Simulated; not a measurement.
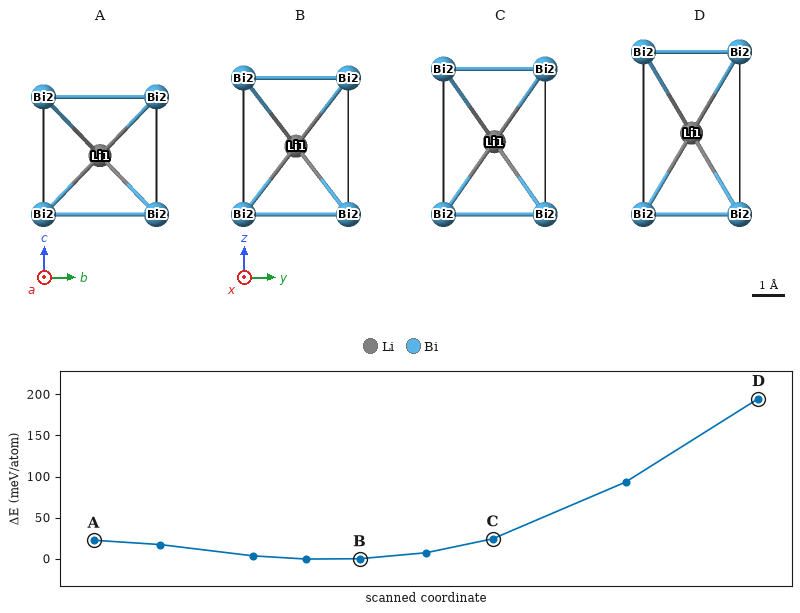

A scan of crystalline LiBi (P4/mmm) along one coordinate. x, y and z are the Cartesian axes of the input. The picture is a ball-and-stick view of the cell of the calculation, seen along the a axis.

These are results of DFT LDA, scalar-relativistic, plane waves, PAW, not measurements. (plane-wave cutoff 420 eV; k-point mesh 16 × 16 × 12; occupations gaussian; smearing width 0.15 eV; no spin polarisation). Energies (free energies at the smearing named) are counted from the cell as listed in its source, which wasn't relaxed.

What is being scanned?

Answer. The ratio of the cell's length along z to its lengths across, counted as 1 for the reference, is changed at fixed volume (a c/a path), with the atoms kept at their fractional coordinates. In the frames the relative ratio is 0.80 (A), 1.00 (B), 1.10 (C), 1.30 (D). Of the computed points the lowest is at the relative ratio 0.96, −0.4 meV/atom. The unrelaxed reference is under a pressure of −2.2 GPa. The distortion keeps the space group P4/mmm. At the relative ratio 1.30 the cell of the drawing goes a 3.321 → 3.043 Å, b 3.321 → 3.043 Å, c 4.320 → 5.145 Å.

Time and hardware: 9 of the runs behind this (LDA single point; inputs of 2 atoms) needed 17 to 19 s of wall time each (median 17 s), on one thread (processor not recorded). The program was a development build.
